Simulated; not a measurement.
Band-structure calculation, with input and output: PtTe

- system: PtTe (R-3m, 4 atoms in the cell)
- method: DFT PBE+D3(BJ), scalar-relativistic, plane waves, PAW, no spin polarisation

The structure derives from an entry of the Crystallography Open Database.

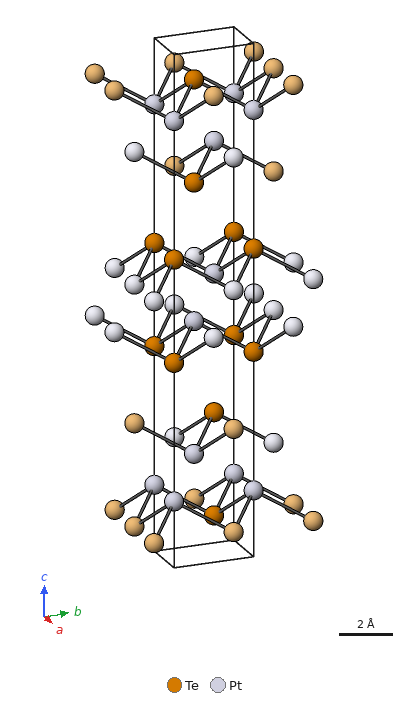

Figure 1. The structure as given in the input (ball-and-stick view of the cell 3 times as large as that of the calculation, set on its symmetry axes, seen slightly off an axis; neighbours outside the cell are drawn fainter).

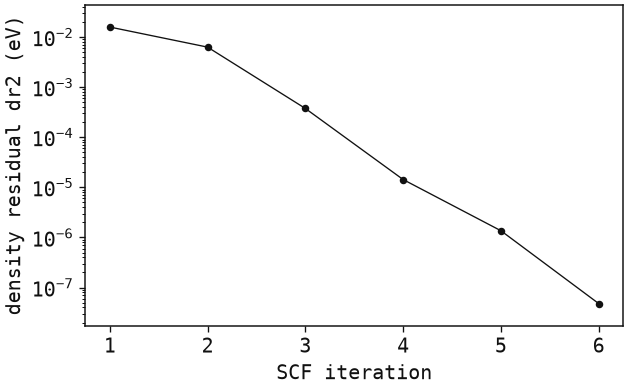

Figure 2. Convergence of the self-consistent field: density residual dr2 against the SCF iteration. The residual falls at every step.

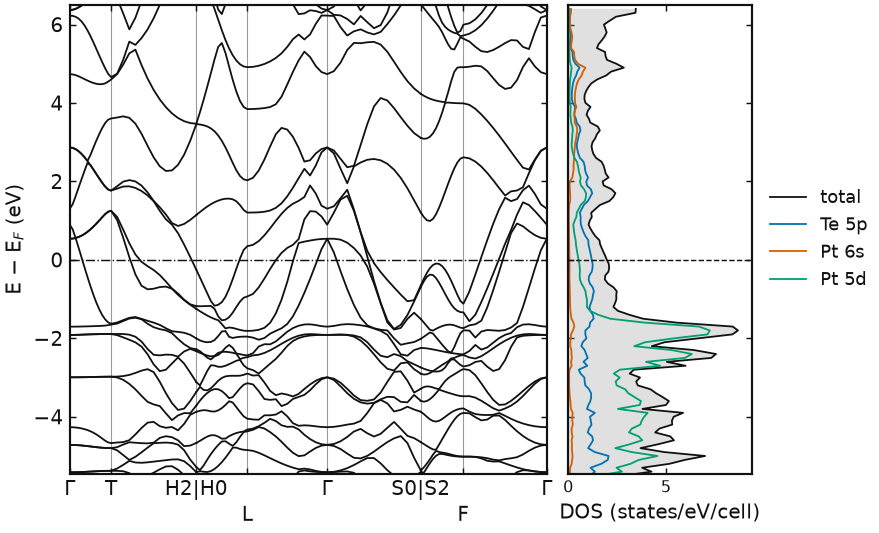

Figure 3. Band structure along Γ–T–H2|H0–L–Γ–S0|S2–F–Γ and density of states (projected on Löwdin-orthogonalised atomic shells), with energies from the Fermi level. Bands cross the Fermi level: a metal at this level of theory.

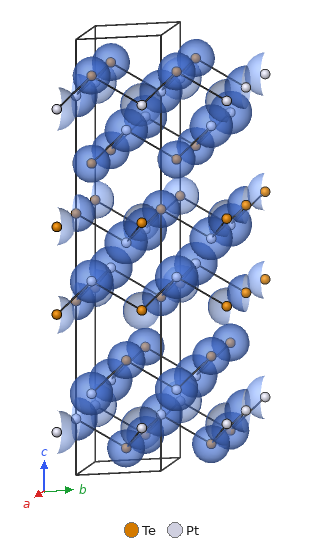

Figure 4. Isosurface of the valence electron density at 1 e/Å³ (blue), seen slightly off an axis. Sticks mark near contacts. The outline is the cell set on symmetry axes. At this value the density breaks into separate islands; it holds about 70 % of the electrons treated as valence (semicore included). It is pinched off along the Te–Pt (2.61 Å) contacts. On the grid the lowest density along these lines, outside the cores, is 0.54 e/Å³ (Te–Pt, 2.61 Å). The plotted fields are those of the smooth pseudo-waves, so they aren't physical inside the PAW spheres.

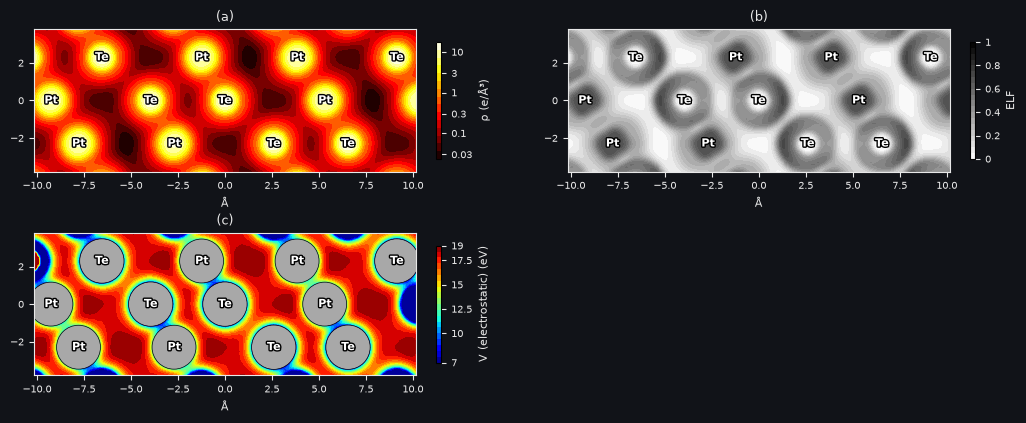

Figure 5. (a) valence pseudo-density; (b) electron localisation function; (c) electrostatic potential energy of an electron on the (110) plane of the conventional cell. Grey discs, where drawn, cover atomic cores. The section cuts through Te and Pt sites. Te–Pt (2.61 Å): the density is about 0.54 e/Å³ at the midpoint; the ELF is about 0.50 at the midpoint. Away from the nuclei the density in this plane falls to 0.02 e/Å³ at its lowest. The strong features right at Pt lie inside the PAW spheres (semicore, d or f shells) and say nothing about bonding. Outside the cores the potential energy rises away from the atoms and is highest about 2.4 Å from the nearest atoms; outside the discs it spans about 12 eV, and its zero is arbitrary.

These pictures come from the run below.

Input:
```yaml
crystal:
  lattice:
    - [1.9858203221, 1.1465138975, 6.5480036468]
    - [-1.9858203221, 1.1465138975, 6.5480036468]
    - [0.0, -2.293027795, 6.5480036468]
  atoms:
    - { symbol: Te, position: [0.6005213538, 0.6005213538, 0.6005213538] }
    - { symbol: Te, position: [0.3994786462, 0.3994786462, 0.3994786462] }
    - { symbol: Pt, position: [0.8707139636, 0.8707139636, 0.8707139636] }
    - { symbol: Pt, position: [0.1292860364, 0.1292860364, 0.1292860364] }
basis:
  ecutwfc: 420
kpoints:
  mp_grid: { grid: [12, 12, 12] }
  band_path:
    path:
      - [[0.0, 0.0, 0.0], [0.5, 0.5, 0.5], [0.81289481, 0.18710519, 0.5]]
      - [[0.5, -0.18710519, 0.18710519], [0.5, 0.0, 0.0], [0.0, 0.0, 0.0], [0.3435526, -0.3435526, 0.0]]
      - [[0.6564474, 0.0, 0.3435526], [0.5, 0.0, 0.5], [0.0, 0.0, 0.0]]
    npoints: 14
hamiltonian:
  xc: pbe
  dispersion: d3bj
scf:
  occupations: { method: gaussian, width: 0.1 }
  n_extra_bands: 10
output:
  forces: true
  stress: true
  eigenvalues: true
  populations: true
  dos: { projected: true, de: 0.02, nscf_kmesh: { grid: [18, 18, 18] } }
  bader: true
  write_density: true
  write_potential: true
  elf: true
  volumetric_format: npy
```

Command:
```bash
dft run input.yaml --threads 1 --pin off --max-ram 2560MiB --backend cpu --events-out ev --progress --plain --runs-dir out
```

Log:
```
basis.fft_grid_basis auto: the FFT boxes are laid along the combinations [[1, -1, 0], [0, 1, 0], [0, -1, 1]] of the cell's own vectors, 3.972, 6.938 and 3.972 Å long. The dense box has 27×48×27 points. Along the cell's own vectors, as sized, it would have 48×48×48, 3.16 times as many. Of the 12 symmetry operations that the crystal satisfies within crystal.symmetry.tolerance (time reversal apart; of a slab, those that keep its plane) the dense box along the cell's own vectors carries 12, and the one as laid loses 8 of those. basis.fft_grid_basis: typed keeps the cell's own vectors: state it where this run's energies or levels are differenced outside the engine with another run's, or held beside a run that keeps those vectors. Those combinations have planes normal to reciprocal vector 3, as the cell's own vectors have. Each planar average written beside output.write_density, output.write_potential has a row for each plane of the box: 27. The volumetric files lie along those combinations, not along the cell's own vectors: a cube or XSF file states them, and fields.json those of NumPy files.
scf.n_extra_bands = 10 over 34 filled bands (N_el = 68.0): the run solves 44 bands
Engine: dft, x86_64-unknown-linux-gnu
Pseudopotentials: kind: paw
Pseudopotential: Te, paw, valence charge 16, recommended cutoff 420 eV (normal), Te.paw
Pseudopotential: Pt, paw, valence charge 18, recommended cutoff 420 eV (normal), Pt.paw
Functional definition: PBE
  parameter kappa = 0.804
  parameter beta = 0.06672455060314922
  exchange = pbe_x(kappa = kappa, mu = beta*pi^2/3)
  correlation = pbe_c(beta = beta)
Crystal: 4 atoms, lattice volume = 89.450 Å³
Basis set: ecut = 420 eV, 1767 PW (Γ), FFT grids on a1−a2, a2, −a2+a3, exchange–correlation on 54×96×54 points (8 copies of the dense FFT grid, shifted against one another)
Bands: 44, of which v1, the nominal top of the filled ones, is band 34 counted from 1 (33 counted from 0)
Symmetry: 12 space group operations
Space group: R-3m (ITA 166), of the structure as read, at distance tolerance 4.5e-5 Å
k-points: 189 of 1728
Non-local potential: Te, projectors of the file, l = 0: 2, l = 1: 2, l = 2: 2, l = 3: 2
Non-local potential: Pt, projectors of the file, l = 0: 3, l = 1: 2, l = 2: 2, l = 3: 1
PAW form: soft (Blöchl's): semilocal exchange-correlation on the pseudo side does not see the compensation charge
PAW one-centre angular grid: Te, 590 points (default); XC on 64 Gauss nodes
PAW one-centre angular grid: Pt, 590 points (default); XC on 64 Gauss nodes
Initial density: superposition of atomic densities (neutral atoms: chi_scale 0, normalization atom), corrected by the library's trained network
Initial wavefunctions: pseudopotential atomic-orbital guess
Functional: x = pbe(κ = 0.804, μ = 0.2195149727645171), c = pbe(β = 0.06672455060314922)
SCF iter   1: F=—  HF=-39009.581333 eV  |F-HF|=—  |Δ(HF+E_count)|=         —  Δρ=4.22e-3  dr2=1.58e-2  ethr=1.77e-3  ⟨swp⟩=6.6  Hψ=34302  notcnv=0  defer=252
preconditioner: auto → LDOS  [metal: Δε(μ)=0.003 eV  Ē_g=10.218 eV  σ=0.100 eV  W_gap=0.02  n_scr=28 (ndim 8)  ℏωp=22.2 eV  f_vac=0.015  D(μ)=1.75/eV (n_scr^D=8)  β→1.0]
SCF iter   2: F=—  HF=-39009.582110 eV  |F-HF|=—  |Δ(HF+E_count)|=   7.78e-4  Δρ=2.32e-3  dr2=6.28e-3  ethr=2.32e-5  ⟨swp⟩=2.0  Hψ=15732  notcnv=0  defer=461
SCF iter   3: F=—  HF=-39009.580450 eV  |F-HF|=—  |Δ(HF+E_count)|=   1.66e-3  Δρ=5.50e-4  dr2=3.75e-4  ethr=9.23e-6  ⟨swp⟩=2.0  Hψ=12530  notcnv=0  defer=461
SCF iter   4: F=—  HF=-39009.580375 eV  |F-HF|=—  |Δ(HF+E_count)|=   7.51e-5  Δρ=1.25e-4  dr2=1.43e-5  ethr=5.51e-7  ⟨swp⟩=2.0  Hψ=12487  notcnv=0  defer=461
SCF iter   5: F=—  HF=-39009.580381 eV  |F-HF|=—  |Δ(HF+E_count)|=   6.49e-6  Δρ=3.96e-5  dr2=1.36e-6  ethr=2.10e-8  ⟨swp⟩=2.0  Hψ=10450  notcnv=0  defer=461
SCF iter   6: F=-39009.580381 eV  HF=-39009.580381 eV  |F-HF|=6.86e-9  |Δ(HF+E_count)|=   1.26e-7  Δρ=8.40e-6  dr2=4.79e-8  ethr=1.47e-10  ⟨swp⟩=13.2  Hψ=67981  notcnv=0
SCF 1 converged in 6 iterations: F = -39009.580381 eV  dr2 = 4.79e-8
  greatest PAW one-centre occupation: 1.000 electrons in one spin orbital (limit 2), on the Pt atom at site 3 (counted from 0), in its partial waves of l = 0
NSCF: frozen V_eff on 101 k-points
NSCF: frozen V_eff on 580 k-points
SCF converged after 6 iterations
Free energy (F): -39009.580381 eV
Harris-Foulkes:  -39009.580381 eV  (|F-HF|=6.86e-9)
Internal energy: -39009.571543 eV  (E = F + TS)
E sigma→0 (E₀):  -39009.575962 eV
Entropy (-TS):   -0.008838 eV (-2.210 meV/atom)
Fermi energy:    14.814017 eV
--- Per-component energies (eV) ---
  E_band       = -906.843053
  E_kinetic    = 1641.362441
  E_local      = -6723.789175  (includes V_loc(G=0)·N_el)
  E_nonlocal   = -221.433561
  E_hartree    = 3276.661007
  E_xc         = -774.169207
  E_vxc        = -816.743619  (∫ρ·V_xc dr)
  E_paw        = -28234.159202  (= ΣΔE_a)
  E_vpaw       = -1339.562386  (= ΣTr[D̂ρ^β])
  E_aug_tail   = 0.000020  (compensation charges beyond the density's cutoff)
  E_ewald      = -7971.683875
  E_disp       = -2.359991  (pairwise vdW)
  E_smearing   = -0.008838  (= −TS)
  E_closure    = 0.000000  (closes the sum)
  Σ components = -39009.580381   (vs F -39009.580381, Δ=0.00e0)
--- Forces (eV/Å), atoms counted from 1 ---
  atom   1  Te     0.00000000    -0.00000000     0.00000676
  atom   2  Te     0.00000000    -0.00000000    -0.00000676
  atom   3  Pt     0.00000000     0.00000000    -0.00008856
  atom   4  Pt     0.00000000    -0.00000000     0.00008856
  max |Σ_I F_I| component: 2.89e-19 eV/Å
--- Stress (GPa, compression-positive) ---
        0.002547       0.000000      -0.000000
        0.000000       0.002547      -0.000000
        0.000000       0.000000      -0.002017
  P = ⅓ Tr σ = 0.0010 GPa (0.010 kbar)
--- Band table (eV; the first three rows and the last of 189) ---
  k-point 0: bands = ["-83.5392", "-83.5176", "-37.8900", "-37.8900", "-37.7589", "-37.7589", "-37.7206", "-37.6203", "-22.5522", "-22.5522", "-22.5455", "-22.5455", "-22.5279", "-22.5279", "-22.5247", "-22.5247", "-22.5207", "-22.5206", "1.4366", "3.1798", "7.9518", "9.3988", "9.3988", "10.0967", "10.0967", "10.5482", "11.8202", "11.8202", "12.9004", "12.9004", "13.1110", "15.3525", "15.3525", "15.7122", "16.1181", "17.6799", "17.6799", "19.5499", "21.0417", "21.1833", "21.1833", "22.7784", "22.8574", "22.8574"]
  k-point 1: bands = ["-83.5388", "-83.5179", "-37.8911", "-37.8900", "-37.7682", "-37.7579", "-37.7116", "-37.6204", "-22.5521", "-22.5520", "-22.5456", "-22.5452", "-22.5281", "-22.5280", "-22.5249", "-22.5245", "-22.5206", "-22.5202", "1.5086", "3.2011", "8.0325", "9.4126", "9.4457", "9.9916", "10.1876", "10.5764", "11.5911", "11.7040", "12.8945", "12.9192", "13.1602", "14.5756", "15.3234", "16.0598", "16.6280", "17.0847", "17.4751", "19.8267", "20.7403", "21.1756", "21.3834", "22.1431", "23.0730", "23.4479"]
  k-point 2: bands = ["-83.5379", "-83.5189", "-37.8940", "-37.8900", "-37.7852", "-37.7554", "-37.6952", "-37.6209", "-22.5521", "-22.5516", "-22.5459", "-22.5445", "-22.5287", "-22.5283", "-22.5253", "-22.5238", "-22.5201", "-22.5195", "1.7154", "3.2649", "8.2355", "9.4579", "9.4646", "9.8024", "10.4431", "10.5898", "11.3290", "11.4392", "12.8366", "12.8938", "13.1484", "13.7533", "15.2577", "15.5275", "16.3417", "16.9785", "17.5581", "19.9900", "20.5367", "21.0574", "21.8676", "22.2434", "22.8940", "23.6614"]
  k-point 188: bands = ["-83.5392", "-83.5176", "-37.8900", "-37.8900", "-37.7589", "-37.7589", "-37.7206", "-37.6203", "-22.5523", "-22.5523", "-22.5454", "-22.5454", "-22.5283", "-22.5283", "-22.5243", "-22.5243", "-22.5229", "-22.5184", "1.9546", "2.3266", "9.3653", "9.4357", "9.4357", "10.0147", "10.0147", "10.1426", "11.8356", "11.8356", "12.9229", "12.9229", "13.1630", "13.1853", "16.0663", "16.0663", "16.5803", "16.5803", "18.4188", "19.4110", "19.4738", "21.6474", "21.6474", "23.2189", "23.2189", "24.0823"]
--- Löwdin populations: 4 sites ---
  site symbol       q [e]
     0     Te     15.8918
     1     Te     15.8918
     2     Pt     17.8983
     3     Pt     17.8983
  spilling = 0.006172 (of n_electrons = 68.000000)
--- Bader charges: 4 sites ---
  site symbol  charge [e]  shift [e]
     0     Te      0.3905     0.0012
     1     Te      0.3905     0.0012
     2     Pt     -0.3905     0.0012
     3     Pt     -0.3905     0.0012
  estimated error of the sums over rays = 4.2e-4 e
```

File populations.tsv:
```
# site	symbol	l	j	q
# orbitals = lowdin
# n_electrons = 68.000000
# spilling = 0.006172
0	Te	0_5S	-	1.870287
0	Te	1_5P	-	4.022735
0	Te	2_4D	-	9.998818
1	Te	0_5S	-	1.870287
1	Te	1_5P	-	4.022735
1	Te	2_4D	-	9.998818
2	Pt	0_5S	-	1.983284
2	Pt	0_6S	-	0.906729
2	Pt	1_5P	-	5.995324
2	Pt	2_5D	-	9.012959
3	Pt	0_5S	-	1.983284
3	Pt	0_6S	-	0.906729
3	Pt	1_5P	-	5.995324
3	Pt	2_5D	-	9.012959
```

Summary:

| quantity | value |
| --- | --- |
| outcome | converged |
| space group (tolerance 0.01 Å) | R-3m (166) |
| electrons treated | 68 |
| free energy | −39009.5804 eV |
| Fermi energy | 14.814 eV |
| gap on the k-point mesh | none (metallic) |
| pressure | 0.00 GPa |
| largest force (length of the vector) | under 0.001 eV/Å |
| hardware | 1 thread of AMD EPYC (Zen 3), 64 GiB of memory available, shared host |
| wall time | 2.4 min |
| peak memory | 1.5 GiB |

Notes:

Spin–orbit coupling is left out, which matters for Pt.
